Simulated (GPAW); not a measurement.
System: NaCl (space group Fm-3m).

Method: PAW DFT in plane waves, on a grid or in atomic orbitals, no spin polarisation; energies at scaled volumes of the given cell, shape and fractions fixed, counted from the fit's minimum, third-order Birch-Murnaghan fit (GPAW 26.7.0). All runs: no spin polarisation.

k mesh 7×7×7; occupations Fermi–Dirac; smearing width 0.05 eV; potentials GPAW PAW data sets (gpaw data 1.2.1); wave cutoff 800 eV.

What does the calculation give for the pressure against volume, with one curve for each functional? The cases: r2SCAN + D3(BJ); MS2; PBE + D3(BJ); r2SCAN + D4.

The fitted equilibrium volumes, smallest first, are r2SCAN + D3(BJ) 21.544, PBE + D3(BJ) 21.693, r2SCAN + D4 21.931, MS2 22.027 Å³/atom. The fitted bulk moduli, smallest first, are MS2 27.3, PBE + D3(BJ) 27.7, r2SCAN + D4 28.3, r2SCAN + D3(BJ) 29.8 GPa. For r2SCAN + D3(BJ), the pressure falls from 1.63 GPa at volume 20.50 Å³/atom to −1.81 GPa at 23.12 Å³/atom, and changes sign near 21.53 Å³/atom. For MS2, the pressure falls from 2.29 GPa at volume 20.50 Å³/atom to −1.22 GPa at 23.12 Å³/atom, and changes sign near 22.00 Å³/atom.

r2SCAN + D3(BJ):
```json
{"volume (Å³/atom)": "20.50", "pressure (GPa)": "1.63"}
{"volume (Å³/atom)": "20.94", "pressure (GPa)": "0.88"}
{"volume (Å³/atom)": "21.38", "pressure (GPa)": "0.21"}
{"volume (Å³/atom)": "21.81", "pressure (GPa)": "-0.38"}
{"volume (Å³/atom)": "22.25", "pressure (GPa)": "-0.91"}
{"volume (Å³/atom)": "22.69", "pressure (GPa)": "-1.39"}
{"volume (Å³/atom)": "23.12", "pressure (GPa)": "-1.81"}
```

MS2:
```json
{"volume (Å³/atom)": "20.50", "pressure (GPa)": "2.29"}
{"volume (Å³/atom)": "20.94", "pressure (GPa)": "1.52"}
{"volume (Å³/atom)": "21.38", "pressure (GPa)": "0.84"}
{"volume (Å³/atom)": "21.81", "pressure (GPa)": "0.23"}
{"volume (Å³/atom)": "22.25", "pressure (GPa)": "-0.31"}
{"volume (Å³/atom)": "22.69", "pressure (GPa)": "-0.79"}
{"volume (Å³/atom)": "23.12", "pressure (GPa)": "-1.22"}
```

PBE + D3(BJ):
```json
{"volume (Å³/atom)": "20.50", "pressure (GPa)": "1.77"}
{"volume (Å³/atom)": "20.94", "pressure (GPa)": "1.05"}
{"volume (Å³/atom)": "21.38", "pressure (GPa)": "0.40"}
{"volume (Å³/atom)": "21.81", "pressure (GPa)": "-0.17"}
{"volume (Å³/atom)": "22.25", "pressure (GPa)": "-0.68"}
{"volume (Å³/atom)": "22.69", "pressure (GPa)": "-1.13"}
{"volume (Å³/atom)": "23.12", "pressure (GPa)": "-1.54"}
```

r2SCAN + D4:
```json
{"volume (Å³/atom)": "20.50", "pressure (GPa)": "2.21"}
{"volume (Å³/atom)": "20.94", "pressure (GPa)": "1.43"}
{"volume (Å³/atom)": "21.38", "pressure (GPa)": "0.74"}
{"volume (Å³/atom)": "21.81", "pressure (GPa)": "0.13"}
{"volume (Å³/atom)": "22.25", "pressure (GPa)": "-0.42"}
{"volume (Å³/atom)": "22.69", "pressure (GPa)": "-0.91"}
{"volume (Å³/atom)": "23.12", "pressure (GPa)": "-1.35"}
```

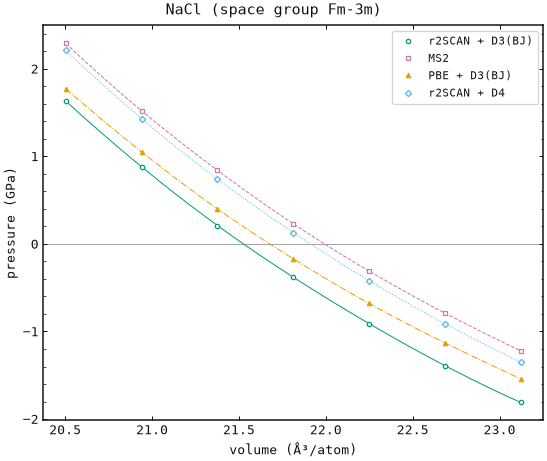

Caveats: the fit and the printed pressures don't fully agree, or the minimum lies near the end of the range (r2SCAN + D3(BJ), MS2, r2SCAN + D4).

Wall-clock times with 2 atoms in the input: PBE+D3(BJ) equation of state, 74 s; MS2 equation of state, 5.6 min; r2SCAN+D4 equation of state, 6.9 min; r2SCAN+D3(BJ) equation of state, 6.9 min. They ran on one thread of Arm Neoverse V1 or Arm Neoverse V2. The times give a sense of scale, and aren't a controlled comparison. The hosts were shared, so the times are rough.
